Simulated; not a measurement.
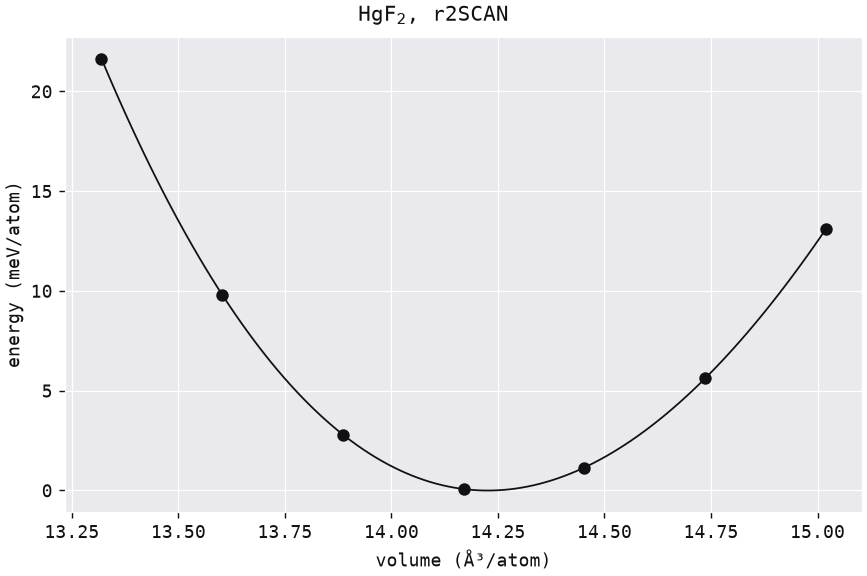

The plot gives the computed energy against volume for HgF₂, space group Fm-3m (No. 225).

Starting cell:
```yaml
crystal:
  lattice:
    - [0.00000, 2.77000, 2.77000]
    - [2.77000, 0.00000, 2.77000]
    - [2.77000, 2.77000, 0.00000]
  atoms:
    - { symbol: Hg, position: [0.00000, 0.00000, 0.00000] }
    - { symbol: F, position: [0.75000, 0.75000, 0.75000] }
    - { symbol: F, position: [0.25000, 0.25000, 0.25000] }
```

Calculation: plane-wave DFT, no spin polarisation; energies at scaled volumes of the given cell, shape and fractions fixed, counted from the fit's minimum, third-order Birch-Murnaghan fit. Level: r2SCAN.

| setting | value |
| --- | --- |
| k mesh | 8×8×8 |
| occupations | Fermi–Dirac |
| smearing width | 0.05 eV |
| potentials | built-in PAW |
| wave cutoff | 500 eV |
| density cutoff | 2000 eV |

This calculation gives: equilibrium volume 14.23 Å³/atom and bulk modulus 106 GPa.

Now the level changes from r2SCAN to PBEsol. The second calculation uses wave cutoff 420.0 eV. Predict the effect.

The equilibrium volume falls from 14.23 to 14.16 Å³/atom (−0.5 %) and the bulk modulus falls from 106 to 102 GPa (−3.8 %).

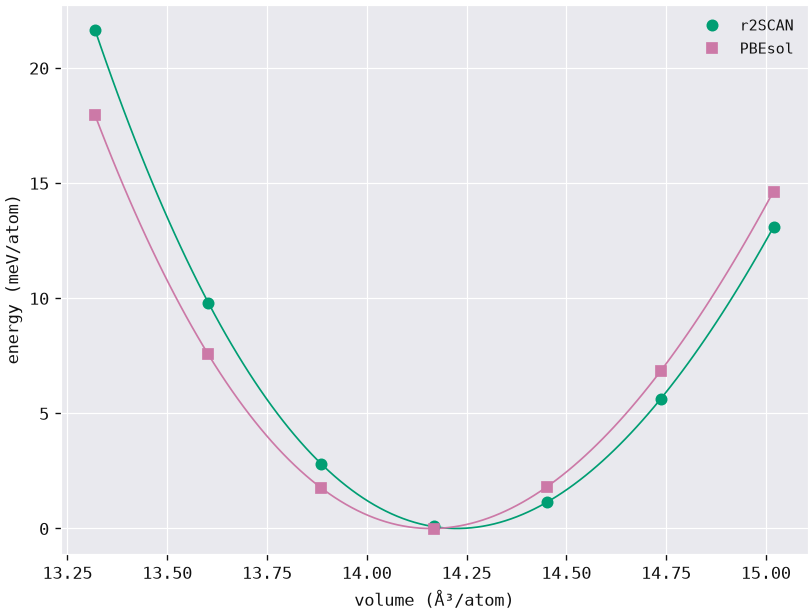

The two results together.

For both, limits of the calculation: spin-orbit coupling left out, heavy elements.

V0 and the bulk modulus come from third-order Birch–Murnaghan fits.

Wall-clock times with 3 atoms in the input: r2SCAN single point (7 runs), 1.5 to 1.7 s each; PBEsol single point (7 runs), 1.5 to 2.1 s each; r2SCAN equation of state, 11 s; PBEsol equation of state, 13 s. They ran on 2 threads of Arm Neoverse N1 or Intel Xeon Platinum 8488C (Sapphire Rapids). This isn't a like-for-like benchmark. The hosts were shared, and the program was a development build.
